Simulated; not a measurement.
Single-point calculation, with input and output: ThPd2B2C

The run: single-point calculation of ThPd2B2C (I4/mmm, 6 atoms in the cell). Method and program: DFT PBE, scalar-relativistic, plane waves, PAW, no spin polarisation.

The structure derives from a Materials Project entry. It belongs to a series of runs on one base structure; here: the base's level on the hybrids' mesh. Figures and captions count atoms from 1; the log counts them from 0 in places.

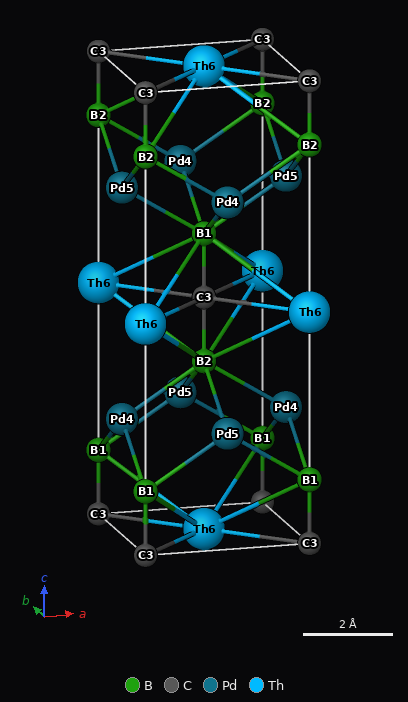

**Figure 1.** The input geometry (ball-and-stick view of the cell 2 times as large as that of the calculation, set on its symmetry axes, seen slightly off an axis; atoms are numbered from 1 in the order of the input).

### Summary

- outcome: converged
- space group (tolerance 0.01 Å): I4/mmm (139)
- electrons treated: 58
- free energy: −27745.1727 eV
- Fermi energy: 16.807 eV
- gap on the k-point mesh: none (metallic)
- pressure: −0.16 GPa
- largest force (length of the vector): 0.146 eV/Å
- hardware: 8 threads of Arm Neoverse V1, 24 GiB of memory available, shared host
- wall time: 1.4 s (CPU time 8.7 s)
- peak memory: 0.58 GiB

### Notes

Spin–orbit coupling is left out, which matters for Th.

### Input file
```yaml
crystal:
  lattice:
    - [-1.9238691339, 1.9238691339, 5.3916832629]
    - [1.9238691339, -1.9238691339, 5.3916832629]
    - [1.9238691339, 1.9238691339, -5.3916832629]
  atoms:
    - { symbol: B, position: [0.1380339403, 0.1380339403, 0.0] }
    - { symbol: B, position: [0.8619660597, 0.8619660597, 0.0] }
    - { symbol: C, position: [0.0, 0.0, 0.0] }
    - { symbol: Pd, position: [0.75, 0.25, 0.5] }
    - { symbol: Pd, position: [0.25, 0.75, 0.5] }
    - { symbol: Th, position: [0.5, 0.5, 0.0] }
basis:
  ecutwfc: 420
  ecutrho_ratio: 4
kpoints:
  mp_grid: { grid: [6, 6, 6] }
hamiltonian:
  xc: pbe
scf:
  occupations: { method: gaussian, width: 0.05 }
output:
  forces: true
  stress: true
  eigenvalues: true
  populations: true
  hubbard: { sites: [{ species: Th, l: f }] }
  write_density: true
  write_potential: true
  elf: true
  volumetric_format: npy
```

Launched with:
```bash
dft run input.yaml --threads 8 --pin off --max-ram 12288MiB --backend cpu --events-out ev --progress --plain --runs-dir out
```

### The program's output
```
Th: projections on atomic orbitals take those of the free atom [Xe 4f14 5d10] 5f0 6s2 6p6 6d2 7s2, of charge +0.00 (hamiltonian.pseudopotentials.projection_atoms); the dataset's partial waves leave at most 9.8e-5 of an orbital's norm unspanned inside its sphere
Engine: dft, aarch64-unknown-linux-gnu
Pseudopotentials: kind: paw
Pseudopotential: B, paw, valence charge 3, recommended cutoff 420 eV (normal), B.paw
Pseudopotential: C, paw, valence charge 4, recommended cutoff 420 eV (normal), C.paw
Pseudopotential: Pd, paw, valence charge 18, recommended cutoff 420 eV (normal), Pd.paw
Pseudopotential: Th, paw, valence charge 12, recommended cutoff 420 eV (normal), Th.paw
Functional definition: PBE
  parameter kappa = 0.804
  parameter beta = 0.06672455060314922
  exchange = pbe_x(kappa = kappa, mu = beta*pi^2/3)
  correlation = pbe_c(beta = beta)
Crystal: 6 atoms, lattice volume = 79.824 Å³
Basis set: ecut = 420 eV, 1567 PW (Γ), exchange–correlation on 90×90×90 points (8 copies of the dense FFT grid, shifted against one another)
Bands: 35, of which v1, the nominal top of the filled ones, is band 29 counted from 1 (28 counted from 0)
Symmetry: 16 space group operations
Space group: I4/mmm (ITA 139), of the structure as read, at distance tolerance 4.3e-5 Å
k-points: 30 of 216
Non-local potential: B, projectors of the file, l = 0: 2, l = 1: 2, l = 2: 1
Non-local potential: C, projectors of the file, l = 0: 2, l = 1: 2, l = 2: 1
Non-local potential: Pd, projectors of the file, l = 0: 2, l = 1: 2, l = 2: 2, l = 3: 1
Non-local potential: Th, projectors of the file, l = 0: 3, l = 1: 2, l = 2: 2, l = 3: 3
PAW form: soft (Blöchl's): semilocal exchange-correlation on the pseudo side does not see the compensation charge
PAW one-centre angular grid: B, 110 points (default); XC on 64 Gauss nodes
PAW one-centre angular grid: C, 110 points (default); XC on 64 Gauss nodes
PAW one-centre angular grid: Pd, 590 points (default); XC on 64 Gauss nodes
PAW one-centre angular grid: Th, 590 points (default); XC on 64 Gauss nodes
Initial density: superposition of atomic densities (neutral atoms: chi_scale 0, normalization atom), corrected by the library's trained network
Initial wavefunctions: pseudopotential atomic-orbital guess
Functional: x = pbe(κ = 0.804, μ = 0.2195149727645171), c = pbe(β = 0.06672455060314922)
SCF iter   1: F=—  HF=-27745.172378 eV  |F-HF|=—  |Δ(HF+E_count)|=         —  Δρ=3.98e-3  dr2=1.15e-2  ethr=1.77e-3  ⟨swp⟩=5.3  Hψ=3900  notcnv=0
preconditioner: auto → Kerker (q_TF=auto, 2.587 Å⁻¹)  [metal: Δε(μ)=0.004 eV  Ē_g=8.255 eV  σ=0.050 eV  W_gap=0.05  n_scr=32 (ndim 8)  ℏωp=26.3 eV  f_vac=0.000  D(μ)=5.14/eV (n_scr^D=52)]
SCF iter   2: F=—  HF=-27745.172663 eV  |F-HF|=—  |Δ(HF+E_count)|=   2.85e-4  Δρ=2.16e-3  dr2=4.11e-3  ethr=1.97e-5  ⟨swp⟩=1.9  Hψ=1645  notcnv=0  defer=4
SCF iter   3: F=—  HF=-27745.172724 eV  |F-HF|=—  |Δ(HF+E_count)|=   6.10e-5  Δρ=5.45e-4  dr2=2.38e-4  ethr=7.09e-6  ⟨swp⟩=2.0  Hψ=1455  notcnv=0  defer=5
SCF iter   4: F=—  HF=-27745.172689 eV  |F-HF|=—  |Δ(HF+E_count)|=   3.51e-5  Δρ=1.37e-4  dr2=3.02e-5  ethr=4.10e-7  ⟨swp⟩=2.0  Hψ=1437  notcnv=0  defer=5
SCF iter   5: F=—  HF=-27745.172713 eV  |F-HF|=—  |Δ(HF+E_count)|=   2.40e-5  Δρ=3.55e-5  dr2=1.61e-6  ethr=5.21e-8  ⟨swp⟩=2.7  Hψ=1509  notcnv=0  defer=5
SCF iter   6: F=—  HF=-27745.172713 eV  |F-HF|=—  |Δ(HF+E_count)|=   1.77e-7  Δρ=1.15e-5  dr2=1.44e-7  ethr=2.77e-9  ⟨swp⟩=2.0  Hψ=1506  notcnv=0  defer=5
SCF iter   7: F=-27745.172713 eV  HF=-27745.172713 eV  |F-HF|=3.53e-10  |Δ(HF+E_count)|=   1.05e-8  Δρ=2.04e-6  dr2=3.13e-9  ethr=1.72e-10  ⟨swp⟩=13.6  Hψ=7634  notcnv=0
SCF 1 converged in 7 iterations: F = -27745.172713 eV  dr2 = 3.13e-9
  greatest PAW one-centre occupation: 0.999 electrons in one spin orbital (limit 2), on the Pd atom at site 4 (counted from 0), in its partial waves of l = 0
SCF converged after 7 iterations
Free energy (F): -27745.172713 eV
Harris-Foulkes:  -27745.172713 eV  (|F-HF|=3.53e-10)
Internal energy: -27745.166208 eV  (E = F + TS)
E sigma→0 (E₀):  -27745.169461 eV
Entropy (-TS):   -0.006505 eV (-1.084 meV/atom)
Fermi energy:    16.806566 eV
--- Per-component energies (eV) ---
  E_band       = -318.727303
  E_kinetic    = 1437.385635
  E_local      = -5641.890771  (includes V_loc(G=0)·N_el)
  E_nonlocal   = 639.123900
  E_hartree    = 2350.396674
  E_xc         = -840.583664
  E_vxc        = -739.509162  (∫ρ·V_xc dr)
  E_paw        = -19803.422268  (= ΣΔE_a)
  E_vpaw       = -714.629210  (= ΣTr[D̂ρ^β])
  E_aug_tail   = 0.000473  (compensation charges beyond the density's cutoff)
  E_ewald      = -5886.176187
  E_smearing   = -0.006505  (= −TS)
  E_closure    = 0.000000  (closes the sum)
  Σ components = -27745.172713   (vs F -27745.172713, Δ=0.00e0)
--- Forces (eV/Å), atoms counted from 1 ---
  atom   1  B     -0.00000000     0.00000000    -0.14605012
  atom   2  B      0.00000000     0.00000000     0.14605012
  atom   3  C     -0.00000000     0.00000000     0.00000000
  atom   4  Pd    -0.00000000     0.00000000    -0.00000000
  atom   5  Pd     0.00000000    -0.00000000     0.00000000
  atom   6  Th     0.00000000     0.00000000    -0.00000000
  max |Σ_I F_I| component: 2.78e-17 eV/Å
--- Stress (GPa, compression-positive) ---
        0.067586      -0.000000       0.000000
       -0.000000       0.067586      -0.000000
       -0.000000      -0.000000      -0.602987
  P = ⅓ Tr σ = -0.1559 GPa (-1.559 kbar)
--- Band table (eV; the first three rows and the last of 30) ---
  k-point 0: bands = ["-68.4757", "-68.4328", "-34.2954", "-34.2954", "-34.1879", "-34.1375", "-34.0727", "-34.0727", "-22.7189", "-0.7947", "-0.4949", "-0.4949", "3.4318", "8.0130", "8.4515", "10.5616", "11.3921", "11.4117", "11.4117", "12.8555", "13.6415", "13.6415", "13.7869", "14.6210", "14.6210", "14.9738", "15.5445", "15.6903", "15.6903", "16.0890", "17.3496", "18.8395", "19.2004", "19.2451", "19.4967"]
  k-point 1: bands = ["-68.4703", "-68.4381", "-34.3026", "-34.2349", "-34.1815", "-34.1437", "-34.1362", "-34.0673", "-22.7016", "-0.8846", "-0.7362", "-0.6768", "4.1646", "7.9680", "8.9756", "10.7204", "10.8254", "11.7731", "11.8079", "12.7072", "12.9551", "13.1654", "13.7840", "13.9922", "14.2183", "14.3528", "14.7213", "15.9607", "16.6776", "16.8254", "17.1993", "19.1111", "19.1895", "19.2797", "19.2991"]
  k-point 2: bands = ["-68.4595", "-68.4487", "-34.3170", "-34.2620", "-34.1687", "-34.1561", "-34.1127", "-34.0564", "-22.6674", "-1.2040", "-1.0187", "-0.6286", "4.2267", "7.9515", "10.0931", "10.7399", "11.4901", "11.7521", "12.3587", "12.5529", "12.5532", "12.8889", "12.9088", "13.9087", "14.2653", "14.5080", "14.6816", "15.2089", "15.9021", "16.8168", "18.3248", "18.6717", "18.7680", "19.1099", "19.3253"]
  k-point 29: bands = ["-68.4757", "-68.4328", "-34.2954", "-34.2954", "-34.1881", "-34.1375", "-34.0727", "-34.0727", "-22.7175", "-0.8814", "-0.4871", "-0.4871", "3.5703", "7.4657", "9.5498", "10.1941", "11.3546", "11.3546", "11.3941", "12.8423", "12.8423", "13.2340", "14.1244", "14.4476", "14.8283", "14.8283", "14.9736", "16.0891", "16.8909", "17.8383", "17.8383", "18.2796", "19.2300", "19.2719", "19.5193"]
--- Löwdin populations: 6 sites ---
  site symbol       q [e]
     0      B      3.7770
     1      B      3.7770
     2      C      4.3812
     3     Pd     17.0585
     4     Pd     17.0585
     5     Th     11.6179
  spilling = 0.005688 (of n_electrons = 58.000000)
--- Occupation matrices: 1 shell (Löwdin-built; ε = 2.00e-2, provisional) ---
  Th5 f_5F: site group D4h (4/mmm)
  Th5 f_5F -      Tr n = 0.3044  λ = 0.027 0.029 0.029 0.034 0.046 0.069 0.069  [5× z3 0.20 Eu(0.40) | 2× xz2 0.31 Eu(1.00)]
  Tr n, λ and their labels are of the run-group-symmetrised matrices; stabiliser: 32 of 32 elements of G0×{1,Θ} (closed), max defect 2.6e-16 at τ = 4.2e-3
```

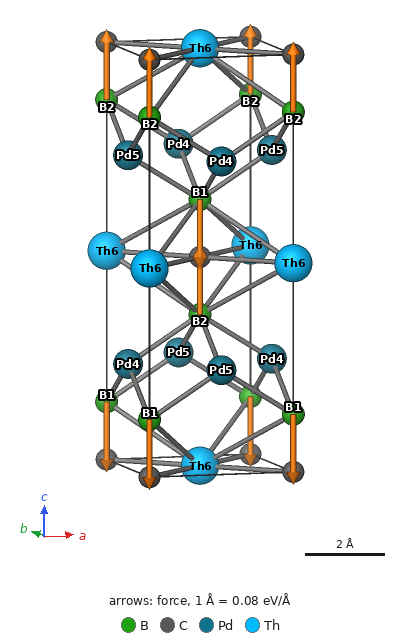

**Figure 2.** Forces on the atoms as orange arrows (ball-and-stick view of the cell 2 times as large as that of the calculation, set on its symmetry axes, seen slightly off an axis; atoms are numbered from 1 in the order of the input). The largest act on B1, B2 (0.15 eV/Å). The geometry is not a stationary point of this energy.

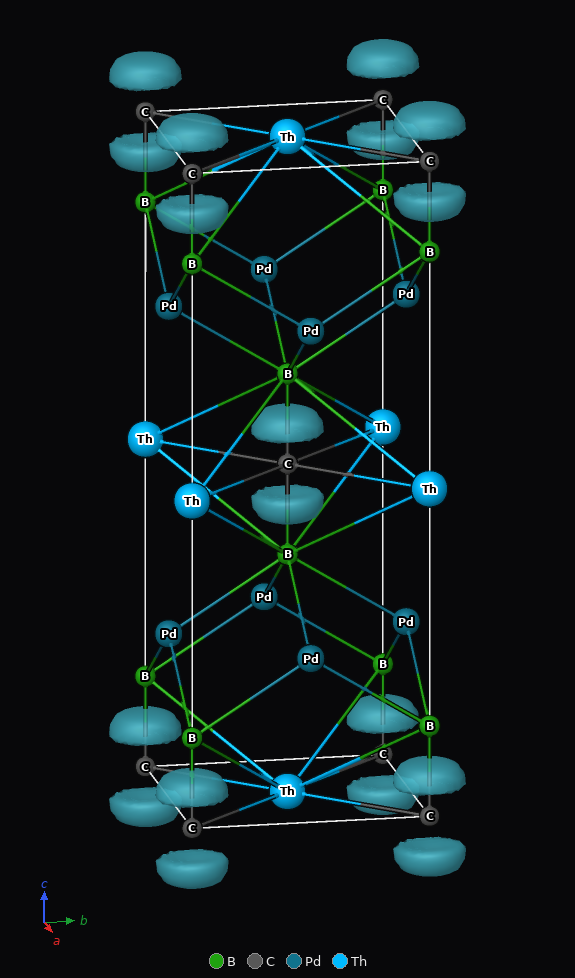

**Figure 3.** Isosurface of the electron localisation function at 0.8 (cyan), seen slightly off an axis. Core shells and regions of very low density are left out. Sticks mark near contacts. The outline is the cell set on symmetry axes. Values along some short contacts: B–Pd (2.27 Å): the ELF is about 0.30 at the midpoint. The plotted fields are those of the smooth pseudo-waves, so they aren't physical inside the PAW spheres.

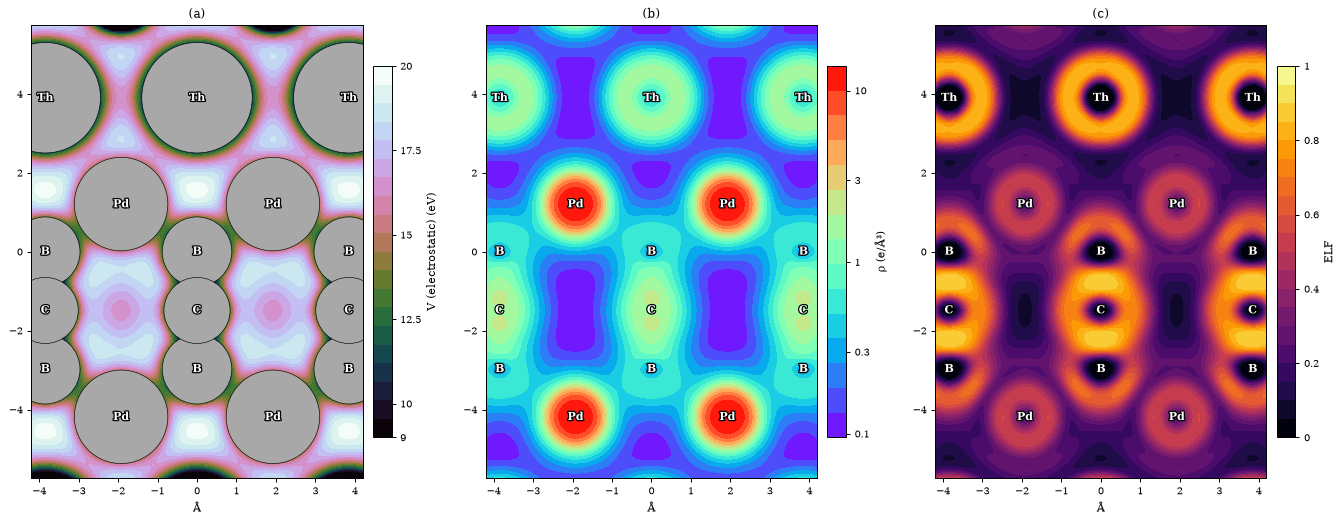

**Figure 4.** (a) electrostatic potential (local pseudopotential plus Hartree) felt by an electron; (b) valence pseudo-density; (c) ELF on the (010) plane of the conventional cell. Grey discs, where drawn, cover atomic cores. The section cuts through B, C, Pd and Th sites. B–C (1.49 Å): ρ is about 1.5 e/Å³ halfway; the ELF peaks at about 0.90 between the atoms, as expected for localised, shared-pair bonding. B–Pd (2.27 Å): ρ is about 0.55 e/Å³ halfway, with its minimum of 0.48 e/Å³ about 1.0 Å from B; the ELF is about 0.30 at the midpoint. Away from the nuclei the density in this plane falls to 0.1 e/Å³ at its lowest. The strong features right at Pd and Th lie inside the PAW spheres (semicore, d or f shells) and say nothing about bonding. Outside the cores the potential energy rises away from the atoms and is highest about 1.5 Å from the nearest atoms; outside the discs it spans about 10 eV, and its zero is arbitrary.
